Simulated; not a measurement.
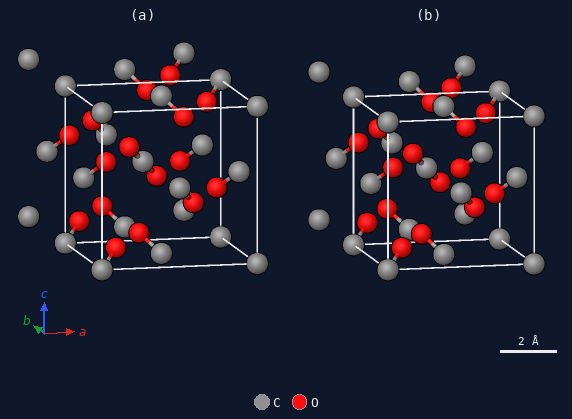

The structure of crystalline CO2 (built on the database structure type) before (left) and after (right) a relaxation, at one scale.

Style: ball-and-stick. Shown: the cell of the calculation, repeated 1 × 2 × 1 with one cell outlined, slightly off an axis.

Computed with DFT, r2SCAN+rVV10, plane waves, PAW. (plane-wave cutoff 500 eV; k-point mesh 4 × 4 × 4; occupations fermi dirac; smearing width 0.03 eV; no spin polarisation; cell and atoms relaxed; force threshold 0.01 eV/Å; at most 120 steps)

Question: Describe what moved and what it gained.

Answer: The largest moves relative to the cell, 0.063 Å, are those of O atoms. C stays in place. The drawn cell changes as follows: a = b = c 5.789 → 5.442 Å (−6.0 %); the volume changes by −16.9 %. Near-neighbour distances that change, for instance: C–O 1.167 → 1.160 Å. The space group stays Pa-3 (No. 205). Over 5 accepted moves (8 points after the start) the energy falls by 14.1 meV per atom. The largest force component goes from 0.34 to 0.00016 eV/Å. Pressure: −2.65 GPa at the start and 0.00 GPa at the end. The line search rejected the trial step at point 2 of the run, counted from 0. At 2 points the geometry stayed and the basis and grid were re-selected for the new cell (energy shift of 1.6 meV per atom at most each time).

Run time: the r2SCAN+rVV10 relaxation behind this (12 atoms in its input) took 46 s of wall time on 4 threads of Arm Neoverse V1, with a peak memory of 1 GiB. The command was `dft run input.yaml --threads 4 --pin off --max-ram 4608MiB --backend cpu --events-out ev --progress --plain --runs-dir out`. The host was shared with other jobs. The program was a development build.
